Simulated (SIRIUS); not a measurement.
System: Hf, space group P6_3/mmc (No. 194).

The given structure:
```
CELL_PARAMETERS angstrom
3.19670 0.00000 0.00000
-1.59835 2.76842 0.00000
0.00000 0.00000 5.05780
ATOMIC_POSITIONS crystal
Hf 0.66667 0.33333 0.75000
Hf 0.33333 0.66667 0.25000
```

Calculation (SIRIUS 7.12.0): all-electron LAPW DFT, no spin polarisation; energies at scaled volumes of the given cell, shape and fractions fixed, counted from the fit's minimum, third-order Birch-Murnaghan fit. Level: PBEsol.

```csv
setting,value
k mesh,10×10×5
occupations,Fermi–Dirac
smearing width,0.05 eV
potentials,all electron FP LAPW
program settings,"basis apw+lo standard, gk cutoff 3.47 1/bohr, pw cutoff 20 1/bohr"
```

What does the calculation give for the energy against volume? The volume takes the values 21.04, 21.49, 21.93, 22.38, 22.83, 23.28, 23.72 Å³/atom.

A third-order Birch–Murnaghan fit gives V0 = 21.56 Å³/atom, B0 = 113 GPa and B′ = 3.3. The energy is 4.65 meV/atom at volume 21.04 Å³/atom and 66.52 meV/atom at 23.72 Å³/atom; the lowest computed point is at volume 21.49 Å³/atom (0.22 meV/atom).

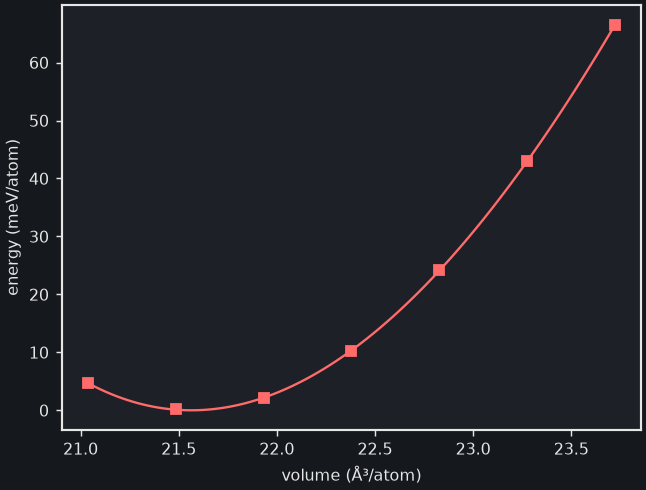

Keep in mind: the atomic fractions, and in a volume scan the shape, are frozen while scaling, which makes layered, chain and framework solids too stiff.

Run time: a run of the PBEsol equation of state behind this (2 atoms in its input) took 16 min on one thread of Intel Xeon at 2.5 GHz (Skylake/Cascade Lake). The host was shared with other jobs.
